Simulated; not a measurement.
## Nudged elastic band of GeSi8C8 (part 2 of 2)

Continued. System: GeSi8C8 (defect cell, 17 atoms in the cell). Method: DFT PBE, scalar-relativistic, plane waves, PAW, PAW set soft_1, no spin polarisation; cutoff 420 eV, 2×3×3 k-mesh, Gaussian smearing of 0.02 eV. The structure derives from an entry of the Crystallography Open Database. It belongs to a series of runs on one base structure; here: band between the two ends.

Geometry of the input (Å; fractional positions):
```
-3.0760  -5.3278  0.0000
4.6140  -2.6639  0.0000
0.0000  0.0000  5.0480
Si 0.4854  0.3553  -0.0268
Si 0.4725  0.6994  0.4826
C  0.4471  0.3991  0.3219
C  0.5045  0.6862  0.8535
Si 0.2539  0.8500  -0.0163
Si 0.2673  0.1828  0.4848
C  0.2427  0.8753  0.3468
C  0.2518  0.1753  0.8469
Si 0.0233  0.3536  -0.0220
Si 0.0239  0.6937  0.4906
C  0.0604  0.3862  0.3388
C  0.0101  0.6820  0.8562
Si 0.7632  0.8209  0.0160
Si 0.6652  0.0473  0.6180
C  0.7539  0.7803  0.3754
C  0.7589  0.1713  0.9457
Ge 0.7577  0.3470  0.3541
```

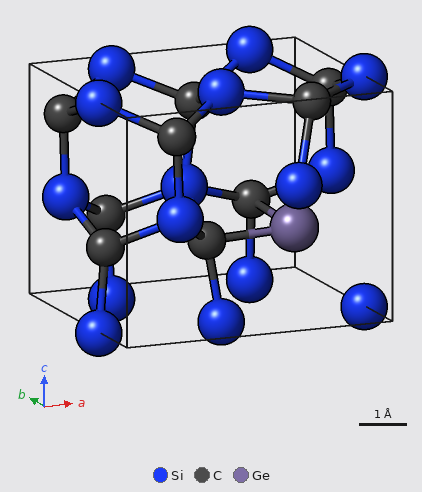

**Figure 1.** The starting structure (ball-and-stick view of the cell of the calculation, seen slightly off an axis).

```
Free energy (F): -11378.921311 eV
Harris-Foulkes:  -11378.921311 eV  (|F-HF|=1.74e-8)
Internal energy: -11378.920057 eV  (E = F + TS)
E sigma→0 (E₀):  -11378.920684 eV
Entropy (-TS):   -0.001254 eV (-0.074 meV/atom)
Fermi energy:    13.810302 eV
--- Per-component energies (eV) ---
  E_band       = 209.667550
  E_kinetic    = 1192.818490
  E_local      = -3340.703882  (includes V_loc(G=0)·N_el)
  E_nonlocal   = 583.839987
  E_hartree    = 1542.586496
  E_xc         = -930.344474
  E_vxc        = -952.112518  (∫ρ·V_xc dr)
  E_paw        = -6902.858132  (= ΣΔE_a)
  E_vpaw       = -359.352260  (= ΣTr[D̂ρ^β])
  E_aug_tail   = 0.000428  (compensation charges beyond the density's cutoff)
  E_ewald      = -3524.258971
  E_smearing   = -0.001254  (= −TS)
  E_closure    = -0.000000  (closes the sum)
  Σ components = -11378.921311   (vs F -11378.921311, Δ=0.00e0)
--- Forces (eV/Å), atoms counted from 1 ---
  atom   1  Si    -0.00285441    -0.00378900    -0.01578685
  atom   2  Si    -0.00568677     0.00399821     0.01215705
  atom   3  C      0.00295967     0.00718315     0.00522948
  atom   4  C      0.01449212     0.01963947    -0.00289610
[...]
  atom   5  Si    -0.00888704    -0.00150296    -0.01221697
  atom   6  Si     0.00196713    -0.00504238     0.00860912
  atom   7  C     -0.00448582    -0.00633270     0.00725008
  atom   8  C      0.00854536     0.00177597    -0.01294278
  atom   9  Si     0.00305446     0.00069137    -0.01323974
  atom  10  Si     0.00315801    -0.00106656     0.01088977
  atom  11  C      0.00146952    -0.00875110     0.01082188
  atom  12  C     -0.00462711    -0.00305710    -0.00321237
  atom  13  Si     0.00092135     0.00437069    -0.00093048
  atom  14  Si     0.00414060     0.00632884     0.00193504
  atom  15  C     -0.00490805    -0.00384881     0.00882780
  atom  16  C      0.00470176     0.00968333    -0.00702887
  atom  17  Ge    -0.01396273    -0.02027724     0.00252845
  max |Σ_I F_I| component: 5.50e-6 eV/Å
--- Band table (eV; the first three rows and the last of 10) ---
  k-point 0: bands = ["-12.9370", "-12.9206", "-12.8904", "-12.8876", "-12.8340", "-5.4351", "-2.4586", "-2.0881", "-1.8181", "-1.3698", "-0.4619", "-0.0282", "0.5922", "1.3302", "2.6507", "3.1721", "3.5549", "3.9087", "4.2140", "4.3199", "4.8825", "5.1003", "5.4522", "5.9207", "6.0793", "7.1144", "7.2562", "7.4437", "7.6261", "7.8951", "8.1853", "9.3979", "9.6044", "9.7447", "10.5261", "10.7094", "10.9399", "11.3510", "13.1545", "13.6161", "14.5435", "14.8333", "16.0096", "16.0384", "16.3207", "16.7356", "17.1696", "17.4760", "17.7691", "18.0472", "18.2007", "18.2127", "18.5971", "18.8737", "19.1214", "19.3804"]
  k-point 1: bands = ["-12.9374", "-12.9207", "-12.8907", "-12.8876", "-12.8335", "-4.9456", "-3.2515", "-1.7993", "-1.6240", "-1.2633", "-0.7380", "-0.3995", "-0.1887", "1.5495", "2.5612", "2.9774", "3.2256", "3.5576", "4.2757", "4.3812", "5.0449", "5.3843", "6.0892", "6.5908", "6.9358", "7.3765", "7.4098", "7.8872", "8.1251", "8.5319", "8.8024", "9.0038", "9.2589", "9.7467", "9.9223", "10.3646", "10.6172", "12.0346", "13.3412", "14.2342", "14.7676", "15.1103", "15.2918", "15.5595", "15.8952", "16.2168", "16.5049", "16.8270", "16.9719", "17.2975", "17.5752", "17.8690", "17.9600", "18.3253", "18.6135", "18.6385"]
  k-point 2: bands = ["-12.9370", "-12.9205", "-12.8904", "-12.8874", "-12.8338", "-4.9939", "-3.4274", "-2.0237", "-1.8127", "-1.1085", "-0.5956", "-0.0221", "0.2730", "1.5660", "2.6435", "2.9642", "3.1378", "4.0317", "4.2903", "4.5917", "4.9196", "4.9944", "6.0919", "6.5489", "6.8818", "6.9409", "7.2904", "7.6468", "7.8057", "8.6750", "8.7978", "8.9316", "9.2527", "9.3427", "9.9233", "10.1977", "10.7824", "11.9921", "13.3545", "13.8103", "14.0559", "14.3751", "15.0185", "15.3088", "16.2195", "16.5793", "16.7559", "17.1515", "17.3002", "17.6431", "17.7026", "18.0960", "18.1470", "18.4854", "18.9415", "19.4050"]
  k-point 9: bands = ["-12.9375", "-12.9206", "-12.8909", "-12.8874", "-12.8333", "-4.1322", "-3.1869", "-2.5626", "-1.9600", "-1.7785", "-1.5617", "-0.7297", "-0.6507", "2.9799", "3.2535", "3.7326", "4.0879", "4.4642", "4.5829", "5.2212", "5.7220", "5.9032", "6.1181", "6.3523", "6.4473", "6.7400", "6.9230", "7.3288", "7.5087", "7.9891", "8.4474", "8.9291", "9.0669", "9.1395", "9.2496", "9.4496", "9.6404", "12.8125", "14.0722", "14.2355", "14.5297", "14.9068", "15.2335", "15.5650", "15.7100", "16.0315", "16.6604", "16.8256", "17.1145", "17.6409", "17.9094", "17.9760", "18.6161", "18.7578", "19.0316", "19.2290"]
this run last wrote the band of iteration 12 to [file]
--- NEB band (9 images, 12 band iterations, 591 SCF iterations) ---
  forward barrier  = 2.028001 eV
  backward barrier = 2.028003 eV
  lagrangian_above_aufbau_ev (what the smearing adds, to first order; not taken off the barriers): saddle image -0.001254 eV, end points -0.001254 and -0.001254 eV
  climbing image's point = of an order that was not read
  energies are F+E_penalty+E_count in eV, relative to image 0
  image     s (Å)  Δ vs image 0  max|band force component| (eV/Å)
      0    0.0000      0.000000                                 —
      1    0.6688      0.630464                          1.992e-2
      2    1.3376      0.753366                          2.578e-2
      3    2.0064      1.169808                          1.523e-2
  *   4    2.6752      2.028001                          2.089e-2
      5    3.2646      1.523544                          1.451e-2
      6    3.8541      0.884597                          1.105e-2
      7    4.4438      0.263074                          4.497e-3
      8    5.0335     -0.000002                                 —
  climbing-image geometry (image 4):
  cell:  # Å, volume = 165.4560 Å³
    - [-3.076, -5.327788, 0.0]
    - [4.614, -2.663894, 0.0]
    - [0.0, 0.0, 5.048]
  atoms:
    - { symbol: Si, position: [0.475042616572425, 0.33299890494106027, 0.009188738022235198] }
    - { symbol: Si, position: [0.491014853658835, 0.690689487411781, 0.48044044707413236] }
    - { symbol: C, position: [0.48736213765770714, 0.34235992585716324, 0.3676860915182368] }
    - { symbol: C, position: [0.49788128474280813, 0.6719027143540127, 0.8651763466614635] }
    - { symbol: Si, position: [0.25404343228807835, 0.8401553210353321, -0.012417564992175441] }
    - { symbol: Si, position: [0.24939911465896392, 0.17421666241982378, 0.49570314794351455] }
    - { symbol: C, position: [0.257141946763643, 0.857105627730556, 0.34890775744475766] }
    - { symbol: C, position: [0.24683084292328414, 0.1634679004833788, 0.8604142995625923] }
    - { symbol: Si, position: [0.02387856081507249, 0.3319843923667232, 0.02003672953296023] }
    - { symbol: Si, position: [0.0305880260470186, 0.678114691277599, 0.4582659052157018] }
    - { symbol: C, position: [0.00012236033233459231, 0.33132737003205653, 0.3759445994968759] }
    - { symbol: C, position: [0.009539951733648522, 0.6751046796337214, 0.8590985361268454] }
    - { symbol: Si, position: [0.7527902759360661, 0.845181665352872, -0.005235547900867807] }
    - { symbol: Si, position: [0.7046057654552209, 0.1123828466758226, 0.48511771778919355] }
    - { symbol: C, position: [0.7635398001462602, 0.8125942454719239, 0.3480953593057685] }
    - { symbol: C, position: [0.7393961121588079, 0.16659071281263393, 0.8755690683719272] }
    - { symbol: Ge, position: [0.7672726531098251, 0.4790831921435397, 0.6865188738268374] }
```

The last band as extended XYZ (Å, eV, eV/Å):
```
17
Lattice="-3.0760 -5.3278 0.0000 4.6140 -2.6639 0.0000 0.0000 0.0000 5.0480" Properties=species:S:1:pos:R:3:forces:R:3 image=0 energy=-11380.94931
Si    0.1463   -3.5323   -0.1355   -0.0019   0.0005   0.0034
Si    1.7737   -4.3804    2.4364    0.0013  -0.0022   0.0057
C     0.4660   -3.4451    1.6251    0.0026  -0.0066  -0.0078
C     1.6144   -4.5158    4.3083   -0.0003  -0.0006   0.0012
Si    3.1412   -3.6170   -0.0824   -0.0028  -0.0009  -0.0013
Si    0.0213   -1.9110    2.4472   -0.0029  -0.0003   0.0022
C     3.2920   -3.6249    1.7507    0.0026   0.0027   0.0000
C     0.0343   -1.8083    4.2751   -0.0022   0.0016  -0.0025
Si    1.5599   -1.0663   -0.1109    0.0002  -0.0028   0.0039
Si    3.1273   -1.9753    2.4765   -0.0053  -0.0031   0.0020
C     1.5962   -1.3506    1.7104    0.0048   0.0067  -0.0042
C     3.1156   -1.8708    4.3222   -0.0015   0.0023   0.0018
Si    1.4400   -6.2527    0.0808    0.0061  -0.0029   0.0022
Si   -1.8277   -3.6699    3.1196   -0.0021   0.0043  -0.0126
C     1.2812   -6.0950    1.8951   -0.0013   0.0009  -0.0012
C    -1.5439   -4.4993    4.7741    0.0004  -0.0020   0.0084
Ge   -0.7294   -4.9611    1.7876    0.0024   0.0023  -0.0013
17
Lattice="-3.0760 -5.3278 0.0000 4.6140 -2.6639 0.0000 0.0000 0.0000 5.0480" Properties=species:S:1:pos:R:3:forces:R:3 image=1 energy=-11380.31885
Si    0.0822   -3.5375   -0.0744    0.0413   0.0075  -0.0789
Si    1.7041   -4.3348    2.4555    0.1705   0.0043  -0.0360
C     0.2808   -3.5239    1.7061    0.3669   0.0027  -0.1545
C     1.5897   -4.4743    4.3361    0.0306  -0.0668  -0.0651
Si    3.1476   -3.6033   -0.0963   -0.0010   0.0206  -0.0243
Si    0.0467   -1.8928    2.4522   -0.0359  -0.1020  -0.0187
C     3.2678   -3.6669    1.7367    0.0934   0.0574  -0.0008
C     0.0560   -1.7965    4.2907   -0.0251   0.0180  -0.0538
Si    1.5834   -0.9897   -0.1015   -0.0270   0.0107  -0.0554
Si    3.1692   -2.0374    2.4550   -0.0841   0.0309   0.0770
C     1.6159   -1.3550    1.6844   -0.0120  -0.1008  -0.0489
C     3.1280   -1.8533    4.3089   -0.0173   0.0293   0.0179
Si    1.4801   -6.2408    0.0338   -0.0507  -0.0165   0.1419
Si   -1.8218   -3.5540    3.0017   -0.1716  -0.1889   0.3682
C     1.3433   -6.1445    1.8550   -0.1350   0.1126   0.1800
C    -1.5502   -4.4333    4.6539   -0.0864   0.0306   0.3296
Ge   -0.6220   -5.1495    2.3011   -0.0568   0.1505  -0.5784
17
Lattice="-3.0760 -5.3278 0.0000 4.6140 -2.6639 0.0000 0.0000 0.0000 5.0480" Properties=species:S:1:pos:R:3:forces:R:3 image=2 energy=-11380.19595
Si    0.0552   -3.5425   -0.0152   -0.0010   0.0064   0.0077
Si    1.5877   -4.3342    2.5033    0.0137  -0.0292   0.0027
C     0.0456   -3.5340    1.8197   -0.0078  -0.0077   0.0060
C     1.5738   -4.4358    4.3908    0.0025   0.0031  -0.0052
Si    3.1516   -3.6154   -0.0691   -0.0046   0.0129  -0.0109
Si    0.0728   -1.8282    2.4892    0.0234   0.0193   0.0041
C     3.2065   -3.6965    1.7635   -0.0084  -0.0053  -0.0117
C     0.0691   -1.8062    4.3365   -0.0214   0.0137   0.0015
Si    1.5997   -0.9999   -0.0522   -0.0181   0.0152   0.0210
Si    3.2204   -2.0541    2.4271   -0.0346  -0.0035  -0.0234
C     1.6288   -1.2761    1.7373   -0.0033   0.0640   0.0379
C     3.1427   -1.8739    4.3110   -0.0080   0.0142  -0.0122
Si    1.5131   -6.2380   -0.0431    0.0011  -0.0030  -0.0176
Si   -1.7211   -3.4254    2.7853    0.0166  -0.0662  -0.0452
C     1.4349   -6.2241    1.7608   -0.0149  -0.0236  -0.0261
C    -1.4994   -4.4539    4.4583   -0.0107   0.0197  -0.0150
Ge   -0.5878   -5.2606    2.7136    0.0755  -0.0300   0.0865
17
Lattice="-3.0760 -5.3278 0.0000 4.6140 -2.6639 0.0000 0.0000 0.0000 5.0480" Properties=species:S:1:pos:R:3:forces:R:3 image=3 energy=-11379.77950
Si    0.0628   -3.4839    0.0277   -0.0303  -0.1569  -0.0043
Si    1.6684   -4.4460    2.4923   -0.0207   0.0225   0.2007
C     0.0849   -3.5291    1.8567    0.0036  -0.0558   0.0494
C     1.5698   -4.4095    4.3931    0.0029   0.0747   0.1012
Si    3.1170   -3.5906   -0.0739    0.0473  -0.0005   0.0125
Si    0.0634   -1.8138    2.5148    0.0618  -0.0504   0.0765
C     3.1919   -3.7044    1.7481    0.0619  -0.1200   0.0167
C     0.0350   -1.7654    4.3662    0.0886  -0.0313   0.0876
Si    1.5241   -0.9626    0.0609    0.1522   0.1116  -0.0548
Si    3.1164   -2.0631    2.3415    0.1913  -0.2123   0.1108
C     1.5979   -1.0741    1.8593    0.1623  -0.4404  -0.0396
C     3.0920   -1.8373    4.3013    0.0139   0.0271  -0.0390
Si    1.5280   -6.2275   -0.0832   -0.1319   0.0798  -0.0921
Si   -1.6920   -3.6658    2.5773   -0.0958   0.8890   0.3551
C     1.3901   -6.2898    1.7053   -0.0243  -0.1369  -0.0817
C    -1.4984   -4.4124    4.4480    0.0198  -0.0683   0.0987
Ge   -0.3653   -5.3352    3.0999   -0.5029   0.0680  -0.7977
17
Lattice="-3.0760 -5.3278 0.0000 4.6140 -2.6639 0.0000 0.0000 0.0000 5.0480" Properties=species:S:1:pos:R:3:forces:R:3 image=4 energy=-11378.92131
Si    0.0752   -3.4180    0.0464   -0.0029  -0.0038  -0.0158
Si    1.6765   -4.4559    2.4253   -0.0057   0.0040   0.0122
C     0.0805   -3.5086    1.8561    0.0030   0.0072   0.0052
C     1.5687   -4.4425    4.3674    0.0145   0.0196  -0.0029
Si    3.0950   -3.5916   -0.0627   -0.0089  -0.0015  -0.0122
Si    0.0367   -1.7928    2.5023    0.0020  -0.0050   0.0086
C     3.1637   -3.6532    1.7613   -0.0045  -0.0063   0.0073
C    -0.0050   -1.7505    4.3434    0.0085   0.0018  -0.0129
Si    1.4583   -1.0116    0.1011    0.0031   0.0007  -0.0132
Si    3.0347   -1.9694    2.3133    0.0032  -0.0011   0.0109
C     1.5284   -0.8833    1.8978    0.0015  -0.0088   0.0108
C     3.0856   -1.8492    4.3367   -0.0046  -0.0031  -0.0032
Si    1.5841   -6.2622   -0.0264    0.0009   0.0044  -0.0009
Si   -1.6488   -4.0534    2.4489    0.0041   0.0063   0.0019
C     1.4007   -6.2326    1.7572   -0.0049  -0.0038   0.0088
C    -1.5057   -4.3831    4.4199    0.0047   0.0097  -0.0070
Ge   -0.1496   -5.3641    3.4655   -0.0140  -0.0203   0.0025
17
Lattice="-3.0760 -5.3278 0.0000 4.6140 -2.6639 0.0000 0.0000 0.0000 5.0480" Properties=species:S:1:pos:R:3:forces:R:3 image=5 energy=-11379.42577
Si    0.0271   -3.3813    0.0370   -0.0468   0.0383  -0.0350
Si    1.6132   -4.3766    2.3950   -0.0629   0.0821  -0.0461
C     0.0193   -3.5076    1.8382   -0.0644   0.0034  -0.0339
C     1.5977   -4.3221    4.3602    0.0313   0.1238  -0.0222
Si    3.1057   -3.5793   -0.0314    0.0103   0.0119   0.0107
Si    0.0224   -1.7788    2.4794   -0.0207   0.0128  -0.0404
C     3.1405   -3.6042    1.7881   -0.0260   0.0465   0.0125
C    -0.0471   -1.7447    4.3119   -0.0394   0.0112  -0.0541
Si    1.3958   -0.9843    0.0488   -0.0629   0.0245  -0.0728
Si    3.0410   -1.8944    2.3801    0.0142   0.0751   0.0482
C     1.5122   -0.8966    1.8458   -0.0189  -0.0093  -0.0746
C     2.9911   -1.9041    4.3550   -0.0901  -0.0514  -0.0018
Si    1.6173   -6.2702    0.0684    0.0389   0.0035   0.0748
Si   -1.5754   -4.3848    2.4094    0.0751  -0.3345  -0.0606
C     1.5095   -6.2126    1.8537    0.1104   0.0171   0.0832
C    -1.5470   -4.4157    4.3753   -0.0330  -0.0289  -0.0666
Ge    0.0485   -5.3763    3.7566    0.1848  -0.0261   0.2787
17
Lattice="-3.0760 -5.3278 0.0000 4.6140 -2.6639 0.0000 0.0000 0.0000 5.0480" Properties=species:S:1:pos:R:3:forces:R:3 image=6 energy=-11380.06471
Si    0.0078   -3.3434    0.0062   -0.0479   0.1035  -0.1279
Si    1.5918   -4.3409    2.3817   -0.0532   0.0972  -0.0859
C     0.0061   -3.5056    1.8113   -0.0339   0.0072  -0.1230
C     1.5590   -4.1143    4.2903   -0.0947   0.5464  -0.2274
Si    3.0896   -3.5591   -0.0129   -0.0406   0.0614  -0.0036
Si    0.0061   -1.7771    2.4779   -0.0417   0.0069  -0.0556
C     3.1310   -3.5846    1.8007   -0.0266   0.0545  -0.0165
C    -0.0905   -1.7148    4.3059   -0.1128   0.0795  -0.0650
Si    1.3175   -0.8831    0.0524   -0.2144   0.2754  -0.0348
Si    3.0355   -1.8679    2.4215   -0.0142   0.0677   0.0560
C     1.5178   -0.9122    1.8584    0.0167  -0.0415  -0.0174
C     2.8956   -1.8964    4.3584   -0.2469   0.0249  -0.0342
Si    1.5817   -6.6786    0.1955   -0.0874  -1.0832   0.2877
Si   -1.5096   -4.4359    2.4560    0.1743  -0.1338   0.0716
C     1.5499   -6.2158    1.9349    0.1088  -0.0085   0.1656
C    -1.4626   -4.4042    4.3571    0.2255   0.0326  -0.0956
Ge    0.2377   -5.4115    3.8946    0.4888  -0.0902   0.3061
17
Lattice="-3.0760 -5.3278 0.0000 4.6140 -2.6639 0.0000 0.0000 0.0000 5.0480" Properties=species:S:1:pos:R:3:forces:R:3 image=7 energy=-11380.68624
Si   -0.0291   -3.3283   -0.0280   -0.0581   0.0244  -0.0841
Si    1.5574   -4.3079    2.3872   -0.0541   0.0547  -0.0219
C    -0.0103   -3.4930    1.7981   -0.0272   0.0208  -0.0534
C     1.5234   -3.9635    4.2301   -0.0540   0.2483  -0.1289
Si    3.0770   -3.4843   -0.0294   -0.0224   0.1261  -0.0564
Si   -0.0156   -1.7592    2.4694   -0.0343   0.0313  -0.0463
C     3.1021   -3.5651    1.7861   -0.0468   0.0332  -0.0537
C    -0.1562   -1.6898    4.2955   -0.1076   0.0427  -0.0497
Si    1.3031   -0.8923    0.0032   -0.0244  -0.0108  -0.1072
Si    2.9872   -1.8520    2.4328   -0.0773   0.0260  -0.0137
C     1.5108   -0.8902    1.8392   -0.0106   0.0367  -0.0629
C     2.6775   -1.9074    4.2546   -0.3538  -0.0178  -0.1990
Si    1.6732   -6.8415    0.3723    0.1527  -0.2685   0.2591
Si   -1.4533   -4.4571    2.5217    0.0915  -0.0338   0.0753
C     1.5674   -6.2108    2.0873    0.0311   0.0062   0.2178
C    -1.3503   -4.4870    4.3785    0.1840  -0.1340   0.0042
Ge    0.4927   -5.5274    4.1095    0.4114  -0.1857   0.3208
17
Lattice="-3.0760 -5.3278 0.0000 4.6140 -2.6639 0.0000 0.0000 0.0000 5.0480" Properties=species:S:1:pos:R:3:forces:R:3 image=8 energy=-11380.94931
Si   -0.0478   -3.3547   -0.0458    0.0000   0.0039   0.0017
Si    1.5190   -4.2629    2.4146   -0.0013  -0.0041   0.0043
C    -0.0368   -3.4589    1.8000    0.0000   0.0012  -0.0029
C     1.4828   -3.9801    4.2360    0.0046   0.0023  -0.0011
Si    3.0580   -3.4183   -0.0755   -0.0070  -0.0098  -0.0011
Si   -0.0624   -1.7127    2.4431    0.0053   0.0024  -0.0023
C     3.0446   -3.5214    1.7523    0.0012   0.0020   0.0019
C    -0.2134   -1.7055    4.2760    0.0020   0.0062   0.0020
Si    1.3046   -0.9490   -0.0861    0.0006  -0.0057  -0.0018
Si    2.9322   -1.7974    2.3897    0.0004   0.0010  -0.0023
C     1.4644   -0.8135    1.7856   -0.0036  -0.0018   0.0039
C     2.6116   -1.8849    4.1499    0.0025   0.0090  -0.0015
Si    1.8303   -6.9877    0.5964    0.0054   0.0037  -0.0019
Si   -1.4378   -4.4041    2.6064   -0.0016  -0.0013  -0.0073
C     1.5462   -6.1578    2.2513    0.0015  -0.0024   0.0005
C    -1.2779   -4.5623    4.4202   -0.0067  -0.0048   0.0060
Ge    0.7318   -5.6971    4.3121   -0.0034  -0.0018   0.0020
```

Summary:

```csv
quantity,value
outcome,converged
"highest image above the start",2.028 eV
"highest image above the end",2.028 eV
electrons treated,78
hardware,"1 thread of Arm Neoverse V1, 24 GiB of memory available, shared host"
wall time,16 min
peak memory,0.65 GiB
```

Remarks:

The k-point mesh may be coarse for a cell of this size, so the results may not be converged. The order of the saddle point was not checked.
